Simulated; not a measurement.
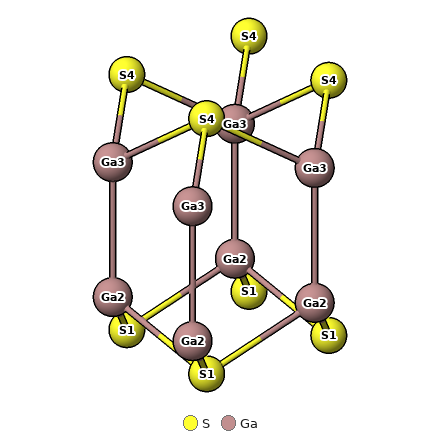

The system is a two-dimensional sheet of GaS (4 atoms in the cell); the picture shows the reference structure. 
- The lattice constant and the thickness of a sheet are varied, nothing relaxed.
- The first coordinate is: lattice constant a of the sheet (both vectors scaled alike); the second: thickness: height of S4 above S1, all heights scaled alike.
- The grid has 7 × 7 points.
- Points are written as (first, second).
- Energies: meV/atom, counted from the lowest grid point.
- Theory: DFT PBE+D3(BJ), scalar-relativistic, plane waves, PAW. Settings: cutoff 420 eV, k-mesh 9×9×1, gaussian smearing 0.02 eV, no spin polarisation.

Its coordinates:

```yaml
crystal:
  lattice:
    - [3.59100, 0.00000, 0.00000]
    - [-1.79550, 3.10990, 0.00000]
    - [0.00000, 0.00000, 35.24885]
  atoms:
    - { symbol: S, position: [0.33333, 0.66667, 0.43424] }
    - { symbol: Ga, position: [0.66667, 0.33333, 0.46524] }
    - { symbol: Ga, position: [0.66667, 0.33333, 0.53476] }
    - { symbol: S, position: [0.33333, 0.66667, 0.56576] }
```

Range: lattice constant a of the sheet (both vectors scaled alike) from 3.447 to 3.734 Å; thickness: height of S4 above S1, all heights scaled alike from 4.395 to 4.877 Å.

**What landscape does the calculation give?**

The lowest grid point is at (3.591 Å, 4.636 Å). No other kind of well shows on this grid. The highest grid point, (3.447 Å, 4.395 Å), lies 91.8 meV/atom above the lowest. Round the minimum the valley is somewhat tilted: raising the first coordinate shifts the best value of the second coordinate downwards (coupling k₁₂/√(k₁₁k₂₂) about 0.3).

| second ↓, first → | 3.447 | 3.495 | 3.543 | 3.591 | 3.639 | 3.686 | 3.734 |
| --- | --- | --- | --- | --- | --- | --- | --- |
| 4.877 | 46.4 | 27.5 | 18.9 | 19.6 | 28.6 | 44.4 | 67.0 |
| 4.797 | 41.6 | 20.5 | 10.0 | 9.1 | 16.6 | 31.2 | 52.7 |
| 4.716 | 41.0 | 17.6 | 5.1 | 2.3 | 8.3 | 21.5 | 41.9 |
| 4.636 | 45.1 | 19.3 | 4.7 | 0.0 | 4.2 | 16.1 | 35.1 |
| 4.555 | 54.7 | 26.2 | 9.3 | 2.5 | 5.0 | 15.2 | 32.9 |
| 4.475 | 70.0 | 38.8 | 19.4 | 10.5 | 10.9 | 19.5 | 35.6 |
| 4.395 | 91.8 | 57.7 | 35.7 | 24.5 | 22.8 | 29.6 | 44.1 |

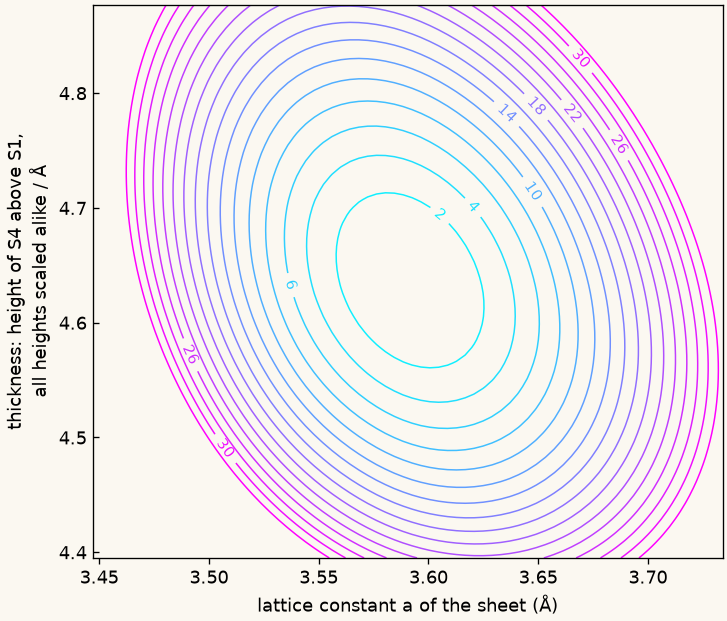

The picture shows contour lines labelled in meV/atom (none above 32). Between grid points the surface is interpolated.

Time for the 49 points that were run: 8.8 min on 1 thread of Arm Neoverse V1, on a shared host.
